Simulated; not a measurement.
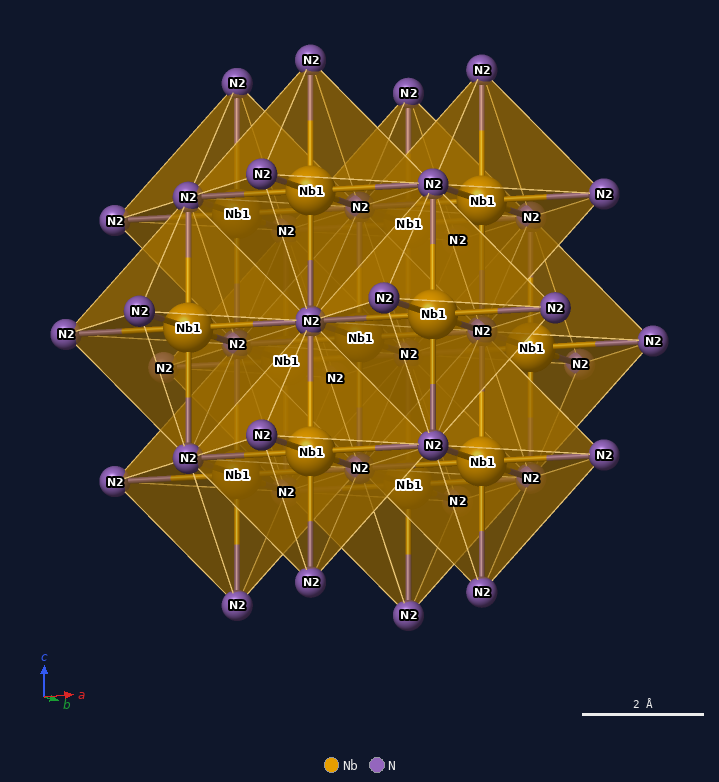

Fig. 1: The structure of the first run (polyhedral view of the cell 4 times as large as that of the calculation, set on its symmetry axes, seen at an oblique angle; polyhedra are completed across the faces of the cell; atoms are numbered from 1 in the order of the input).

**NbN: a changed input and its effect**

System: NbN (Fm-3m, 2 atoms in the cell).
Method of the first run: DFT PBE, scalar-relativistic, plane waves, PAW, no spin polarisation.

The structure derives from an entry of the Crystallography Open Database. Text and figures count atoms from 1; the logs count them from 0 in places.

**Input file, the first run**
```yaml
crystal:
  lattice:
    - [0.0, 2.1945, 2.1945]
    - [2.1945, 0.0, 2.1945]
    - [2.1945, 2.1945, 0.0]
  atoms:
    - { symbol: Nb, position: [0.5, 0.5, 0.5] }
    - { symbol: "N", position: [0.0, 0.0, 0.0] }
basis:
  ecutwfc: 420
kpoints:
  mp_grid: { grid: [16, 16, 16] }
hamiltonian:
  xc: pbe
scf:
  occupations: { method: gaussian, width: 0.1 }
output:
  forces: true
  stress: true
  eigenvalues: true
  write_density: true
  write_potential: true
  elf: true
  volumetric_format: npy
relax:
  adjacent_minimum: "off"
  f_tol: 0.005
  max_steps: 80
  cell: { stress_tol: 0.05 }
```

Launched with:
```bash
dft run input.yaml --threads 1 --pin off --max-ram 3072MiB --backend cpu --events-out ev --progress --plain --runs-dir out
```

Hardware: 1 thread of Intel Xeon @ 2.70GHz, 189 GiB of memory available, shared host.

**Output, shortened to warnings, some set-up lines, iterations and results (the first run)**
```
Basis set: ecut = 420 eV, 411 PW (Γ), exchange–correlation on 48×48×48 points (8 copies of the dense FFT grid, shifted against one another)
Symmetry: 48 space group operations
k-points: 145 of 4096
Initial density: superposition of atomic densities (neutral atoms: chi_scale 0, normalization atom), corrected by the library's trained network
[...]
SCF iter   1: F=—  HF=-4938.200195 eV  |F-HF|=—  |Δ(HF+E_count)|=         —  Δρ=2.07e-3  dr2=4.31e-4  ethr=1.77e-3  ⟨swp⟩=5.1  Hψ=21865  notcnv=0  defer=15
SCF iter   2: F=—  HF=-4938.200274 eV  |F-HF|=—  |Δ(HF+E_count)|=   7.92e-5  Δρ=1.21e-3  dr2=1.63e-4  ethr=2.40e-6  ⟨swp⟩=2.6  Hψ=4679  notcnv=0  defer=16
SCF iter   3: F=—  HF=-4938.200360 eV  |F-HF|=—  |Δ(HF+E_count)|=   8.58e-5  Δρ=1.93e-4  dr2=7.26e-6  ethr=9.08e-7  ⟨swp⟩=2.5  Hψ=2612  notcnv=0  defer=16
SCF iter   4: F=—  HF=-4938.200355 eV  |F-HF|=—  |Δ(HF+E_count)|=   4.80e-6  Δρ=4.85e-5  dr2=1.75e-7  ethr=4.03e-8  ⟨swp⟩=2.5  Hψ=3058  notcnv=0  defer=16
SCF iter   5: F=-4938.200356 eV  HF=-4938.200356 eV  |F-HF|=3.91e-9  |Δ(HF+E_count)|=   2.98e-7  Δρ=7.24e-6  dr2=5.76e-9  ethr=9.74e-10  ⟨swp⟩=2.6  Hψ=3079  notcnv=0  defer=16
[... 50 lines ...]
SCF iter   5: F=-4938.210733 eV  HF=-4938.210733 eV  |F-HF|=9.09e-13  |Δ(HF+E_count)|=    0.00e0  Δρ=9.07e-8  dr2=8.60e-13  ethr=1.00e-12  ⟨swp⟩=1.0  Hψ=2465  notcnv=0
SCF iter   6: F=-4938.210733 eV  HF=-4938.210733 eV  |F-HF|=0.00e0  |Δ(HF+E_count)|=    0.00e0  Δρ=5.51e-8  dr2=3.15e-13  ethr=1.00e-12  ⟨swp⟩=1.0  Hψ=2465  notcnv=0
SCF iter   7: F=-4938.210733 eV  HF=-4938.210733 eV  |F-HF|=0.00e0  |Δ(HF+E_count)|=    0.00e0  Δρ=2.33e-8  dr2=5.72e-14  ethr=1.00e-12  ⟨swp⟩=2.9  Hψ=7159  notcnv=0
SCF 7 converged in 7 iterations: F = -4938.210733 eV  dr2 = 5.72e-14
relax step   7: F+E_penalty+E_count = -4938.21073272 eV  Δ(F+E_penalty+E_count) = +9.095e-13 eV  max|allowed force component| = 5.801e-30 eV/Å  Δτ_max = 0.0000 Å  P = +0.001 …
basis re-selected at this cell: Δ(F+E_penalty+E_count) = +9.095e-13 eV, ΔP = +0.000 GPa vs the last step (what re-selecting the basis moved, of the pressure what is left beyond the Pulay correction that the steps carried, after the strain that the cell walked since its last selection, with what the …
SCF converged after 7 iterations
Free energy (F): -4938.210733 eV
Harris-Foulkes:  -4938.210733 eV  (|F-HF|=0.00e0)
Internal energy: -4938.204364 eV  (E = F + TS)
E sigma→0 (E₀):  -4938.207548 eV
Entropy (-TS):   -0.006369 eV (-3.185 meV/atom)
Fermi energy:    20.173515 eV
--- Per-component energies (eV) ---
  E_band       = -16.920930
  E_kinetic    = 527.488302
  E_local      = -735.593078  (includes V_loc(G=0)·N_el)
  E_nonlocal   = 163.719365
  E_hartree    = 222.141627
  E_xc         = -236.933873
  E_vxc        = -291.214104  (∫ρ·V_xc dr)
  E_paw        = -3199.987951  (= ΣΔE_a)
  E_vpaw       = -125.604753  (= ΣTr[D̂ρ^β])
  E_aug_tail   = 0.000087  (compensation charges beyond the density's cutoff)
  E_ewald      = -1679.038842
  E_smearing   = -0.006369  (= −TS)
  E_closure    = 0.000000  (closes the sum)
  Σ components = -4938.210733   (vs F -4938.210733, Δ=0.00e0)
--- Forces (eV/Å), atoms counted from 1 ---
  atom   1  Nb     0.00000000    -0.00000000     0.00000000
  atom   2  N     -0.00000000     0.00000000     0.00000000
  max |Σ_I F_I| component: 9.73e-30 eV/Å
--- Stress (GPa, compression-positive) ---
        0.001324      -0.000000      -0.000000
       -0.000000       0.001324       0.000000
       -0.000000       0.000000       0.001324
  P = ⅓ Tr σ = 0.0013 GPa (0.013 kbar)
--- Relaxed structure (5 steps of the walk, 5 accepted, 2 SCFs on fresh bases) ---
  F+E_penalty+E_count = -4938.21073272 eV   max|allowed force component| = 5.801e-30 eV/Å   (the final SCF, on the basis selected at the relaxed cell)
  cell:  # Å, volume = 21.6103 Å³
    - [1.0955049870725517e-33, 2.2107715326097974, 2.2107715326097974]
    - [2.2107715326097974, 1.7706417814312174e-33, 2.2107715326097974]
    - [2.2107715326097974, 2.2107715326097974, 4.7132191304284215e-34]
  atoms:
    - { symbol: Nb, position: [0.5, 0.5, 0.5] }
    - { symbol: N, position: [9.141841081837698e-36, -7.999110946600702e-36, -8.91329505480698e-36] }
```

The input of the second run differs as follows (lines with − go, lines with + come):
```diff
+  hubbard: { sites: [{ species: Nb, l: d, u_eff: 8.0 }], double_counting: fll }
+  mixing: { preconditioner: none }
-  write_density: true
-  write_potential: true
-  elf: true
-  volumetric_format: npy
```

How does the second run compare with the first run?

The total energies belong to different models, so their difference says nothing on which is more stable or more accurate. The volume per atom goes from 10.81 to 11.05 Å³. The SCF takes 38 iterations over all geometry steps against 46. The two runs start from different initial densities, which also moves the count.

**Output, shortened to warnings, some set-up lines, iterations and results (the second run)**
```
Basis set: ecut = 420 eV, 411 PW (Γ), exchange–correlation on 48×48×48 points (8 copies of the dense FFT grid, shifted against one another)
Symmetry: 48 space group operations
k-points: 145 of 4096
Initial density: superposition of atomic densities (chi_scale 0.1, normalization cell, long waves kept (reshape's long-wave potential 0.00 eV rms))
[...]
SCF iter   1: F=—  HF=-4929.912111 eV  |F-HF|=—  |Δ(HF+E_count)|=         —  Δρ=1.30e-1  dr2=4.72e0  ethr=3.10e-3  ⟨swp⟩=5.0  Hψ=9275  notcnv=0
SCF iter   2: F=—  HF=-4929.441581 eV  |F-HF|=—  |Δ(HF+E_count)|=   4.71e-1  Δρ=1.19e-1  dr2=2.76e0  ethr=3.10e-3  ⟨swp⟩=3.0  Hψ=5201  notcnv=0  defer=10
SCF iter   3: F=—  HF=-4928.853170 eV  |F-HF|=—  |Δ(HF+E_count)|=   5.88e-1  Δρ=2.59e-2  dr2=7.36e-2  ethr=3.10e-3  ⟨swp⟩=2.3  Hψ=4201  notcnv=0  defer=10
SCF iter   4: F=—  HF=-4928.897079 eV  |F-HF|=—  |Δ(HF+E_count)|=   4.39e-2  Δρ=6.07e-3  dr2=1.02e-2  ethr=4.09e-4  ⟨swp⟩=2.6  Hψ=3598  notcnv=0  defer=10
SCF iter   5: F=—  HF=-4928.896357 eV  |F-HF|=—  |Δ(HF+E_count)|=   7.22e-4  Δρ=1.49e-3  dr2=3.93e-4  ethr=5.66e-5  ⟨swp⟩=1.6  Hψ=3074  notcnv=0  defer=9
[... 42 lines ...]
SCF iter   4: F=—  HF=-4928.936801 eV  |F-HF|=—  |Δ(HF+E_count)|=  3.82e-10  Δρ=2.59e-6  dr2=1.74e-9  ethr=2.07e-11  ⟨swp⟩=2.0  Hψ=2620  notcnv=0
SCF iter   5: F=—  HF=-4928.936801 eV  |F-HF|=—  |Δ(HF+E_count)|=  2.03e-10  Δρ=6.60e-7  dr2=9.03e-11  ethr=9.67e-12  ⟨swp⟩=2.4  Hψ=2502  notcnv=0
SCF iter   6: F=-4928.936801 eV  HF=-4928.936801 eV  |F-HF|=2.73e-12  |Δ(HF+E_count)|=  2.46e-11  Δρ=1.97e-7  dr2=7.73e-12  ethr=1.00e-12  ⟨swp⟩=4.1  Hψ=7766  notcnv=0
SCF 7 converged in 6 iterations: F = -4928.936801 eV  dr2 = 7.73e-12
relax step   7: F+E_penalty+E_count = -4928.93680051 eV  Δ(F+E_penalty+E_count) = -6.235e-5 eV  max|allowed force component| = 1.336e-29 eV/Å  Δτ_max = 0.0000 Å  P = +0.004 …
basis re-selected at this cell: Δ(F+E_penalty+E_count) = -6.235e-5 eV, ΔP = +0.002 GPa vs the last step (what re-selecting the basis moved, of the pressure what is left beyond the Pulay correction that the steps carried, after the strain that the cell walked since its last selection, with what the …
SCF converged after 6 iterations
Free energy (F): -4928.936801 eV
Harris-Foulkes:  -4928.936801 eV  (|F-HF|=2.73e-12)
Internal energy: -4928.930162 eV  (E = F + TS)
E sigma→0 (E₀):  -4928.933481 eV
Entropy (-TS):   -0.006639 eV (-3.319 meV/atom)
Fermi energy:    19.965919 eV
--- Per-component energies (eV) ---
  E_band       = -22.835863
  E_kinetic    = 526.152066
  E_local      = -749.559899  (includes V_loc(G=0)·N_el)
  E_nonlocal   = 163.026141
  E_hartree    = 225.247888
  E_xc         = -236.687846
  E_vxc        = -290.834265  (∫ρ·V_xc dr)
  E_hubbard    = 9.111778  (on-site DFT+U / exact-exchange correction)
  E_vhub       = 3.100340  (the Hubbard potential's part of the band-sum identity)
  E_paw        = -3199.679742  (= ΣΔE_a)
  E_vpaw       = -125.216114  (= ΣTr[D̂ρ^β])
  E_aug_tail   = 0.000098  (compensation charges beyond the density's cutoff)
  E_ewald      = -1666.540647
  E_smearing   = -0.006639  (= −TS)
  E_closure    = 0.000000  (closes the sum)
  Σ components = -4928.936801   (vs F -4928.936801, Δ=0.00e0)
--- Forces (eV/Å), atoms counted from 1 ---
  atom   1  Nb     0.00000000    -0.00000000    -0.00000000
  atom   2  N     -0.00000000     0.00000000     0.00000000
  max |Σ_I F_I| component: 2.59e-29 eV/Å
--- Stress (GPa, compression-positive) ---
        0.004234       0.000000      -0.000000
        0.000000       0.004234       0.000000
       -0.000000       0.000000       0.004234
  P = ⅓ Tr σ = 0.0042 GPa (0.042 kbar)
Occupation matrices written to [file]
--- Relaxed structure (5 steps of the walk, 5 accepted, 2 SCFs on fresh bases) ---
  F+E_penalty+E_count = -4928.93680051 eV   max|allowed force component| = 1.336e-29 eV/Å   (the final SCF, on the basis selected at the relaxed cell)
  cell:  # Å, volume = 22.1002 Å³
    - [5.8994854328864006e-34, 2.227351177955558, 2.227351177955558]
    - [2.227351177955558, 6.854867686955374e-34, 2.227351177955558]
    - [2.227351177955558, 2.227351177955558, -6.0985234018719095e-34]
  atoms:
    - { symbol: Nb, position: [0.5, 0.5, 0.5] }
[...]
```

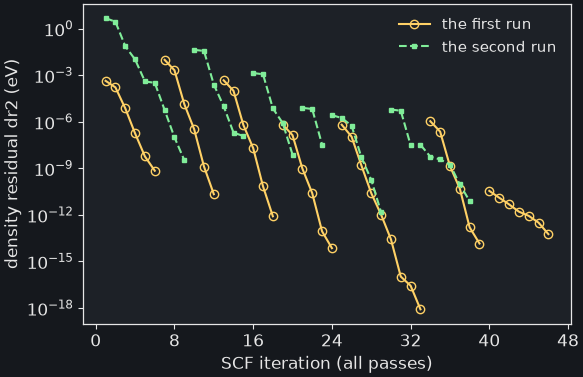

Fig. 2: Convergence of the two runs: density residual dr2 against the SCF iteration. A break in a curve parts two SCF passes. The first run takes 46 iterations in all, and the second run takes 38.

**The two runs side by side**

| quantity | the first run | the second run |
| --- | --- | --- |
| outcome | converged | converged |
| free energy per atom (eV) | −2469.1054 | −2464.4684 |
| energy per atom, smearing taken to zero (eV) | −2469.1038 | −2464.4667 |
| gap on the mesh (eV) | 0.00 | 0.00 |
| pressure (GPa) | 0.00 | 0.00 |
| volume per atom (Å³) | 10.81 | 11.05 |
| largest force (eV/Å) | 0.000 | 0.000 |
| SCF iterations | 46 | 38 |
| irreducible k-points | 145 | 145 |
| wall time (shared host) | 26 s | 34 s |
